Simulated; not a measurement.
Consider Ge.

The calculation's input:

```
crystal:
  lattice:
    - [5.8744547497, 0.0, 0.0]
    - [0.0, 5.8744547497, 0.0]
    - [0.0, 0.0, 6.9150354017]
  atoms:
    - { symbol: Ge, position: [0.0884036691, 0.0884036691, 0.0] }
    - { symbol: Ge, position: [0.4115963309, 0.5884036691, 0.75] }
    - { symbol: Ge, position: [0.9115963309, 0.9115963309, 0.5] }
    - { symbol: Ge, position: [0.5884036691, 0.4115963309, 0.25] }
    - { symbol: Ge, position: [0.1716702908, 0.3700153095, 0.2556759264] }
    - { symbol: Ge, position: [0.1299846905, 0.6716702908, 0.0056759264] }
    - { symbol: Ge, position: [0.8283297092, 0.6299846905, 0.7556759264] }
    - { symbol: Ge, position: [0.8700153095, 0.3283297092, 0.5056759264] }
    - { symbol: Ge, position: [0.6716702908, 0.1299846905, -0.0056759264] }
    - { symbol: Ge, position: [0.6299846905, 0.8283297092, 0.2443240736] }
    - { symbol: Ge, position: [0.3283297092, 0.8700153095, 0.4943240736] }
    - { symbol: Ge, position: [0.3700153095, 0.1716702908, 0.7443240736] }
basis:
  ecutwfc: 420
kpoints:
  mp_grid: { grid: [6, 6, 6] }
hamiltonian:
  xc: lda
scf:
  occupations: { method: fixed }
output:
  forces: true
  stress: true
  eigenvalues: true
  write_density: true
  write_potential: true
  elf: true
  volumetric_format: npy
relax:
  adjacent_minimum: "off"
  f_tol: 0.001
  max_steps: 60
  cell: { stress_tol: 0.01 }
```

Run with:

```sh
dft run input.yaml --threads 4 --pin off --max-ram 12288MiB --backend cpu --events-out ev --progress --plain --runs-dir out
```

Below, planes, directions and counts refer to the conventional cell (a = 5.88 Å, b = 5.88 Å, c = 6.91 Å, α = 90.00°, β = 90.00°, γ = 90.00°).

The fields are those of the run's last geometry, not of the input's.

Space group P4₃2₁2.

Theory: DFT LDA, scalar-relativistic, plane waves, PAW.

Question: Predict the electron localisation function between the atoms.

Answer: Ge–Ge (2.46 Å): the ELF peaks at about 0.75 between the atoms.

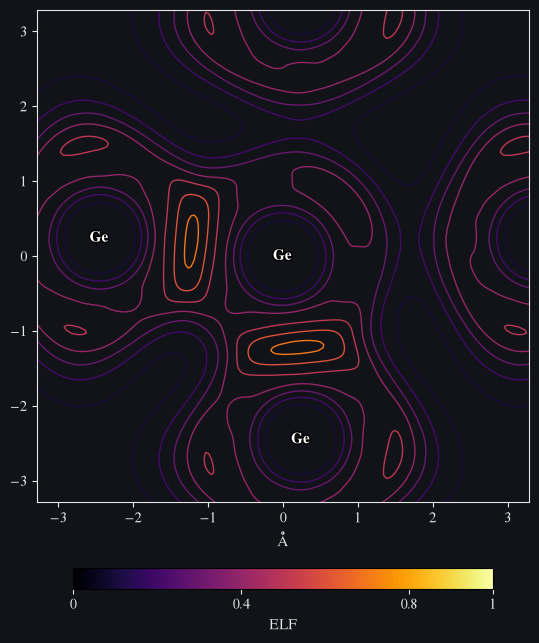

Computed electron localisation function on the (001) plane of the conventional cell. 

The LDA cell relaxation behind this (12 atoms in its input) took 71 s on 4 threads of virtual AMD Turin (Zen 5), with a peak memory of 1.2 GiB. The host was shared with other jobs. The program was a development build.
